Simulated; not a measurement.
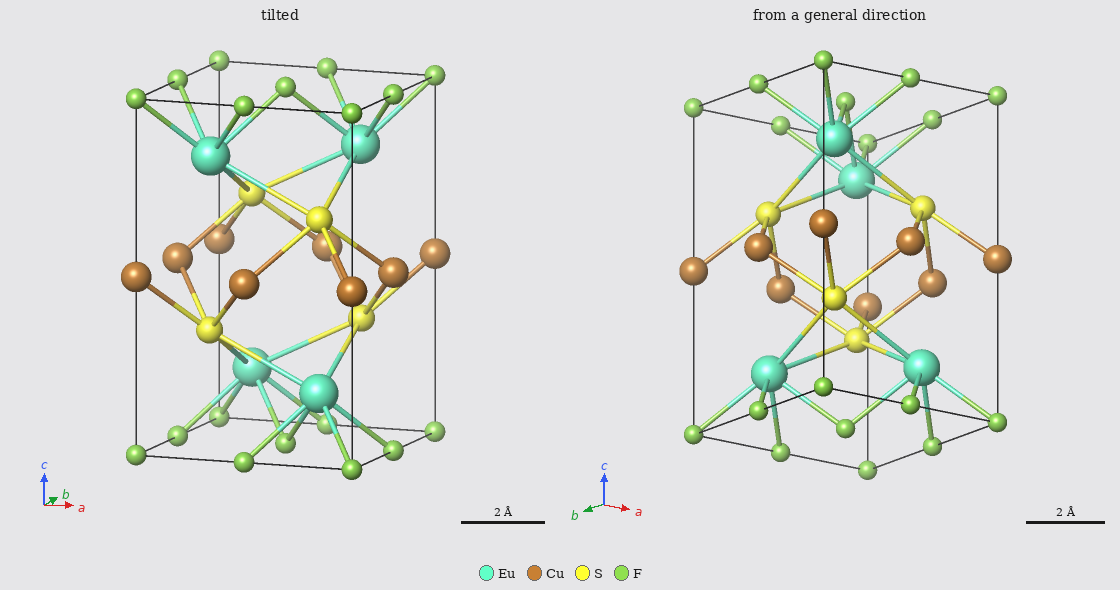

The image is a ball-and-stick drawing of a crystal, viewed slightly off an axis and from a general direction. The frame is the supercell; atoms at its boundary are shown with their periodic copies. The host is EuCuSF, in a cell of 16 sites, and the cell is neutral.

What defect is present?

Answer. A copper vacancy. Around the empty site lie four S and four Cu at about 2.5 to 2.8 Å.

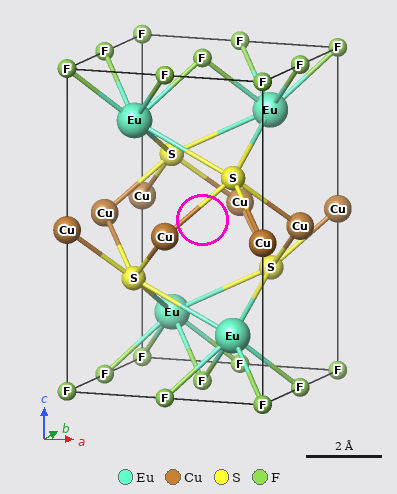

The same cell with a ring at the defect's site.

The atoms were relaxed in the host's cell with DFT PBE+U, scalar-relativistic, plane waves, PAW.

Run time: the PBE+U relaxation behind this (15 atoms in its input) took 7.9 min (wall time) on 8 threads of Arm Neoverse V2, with a peak memory of 2.9 GiB. The machine was shared, and the program was a development build.
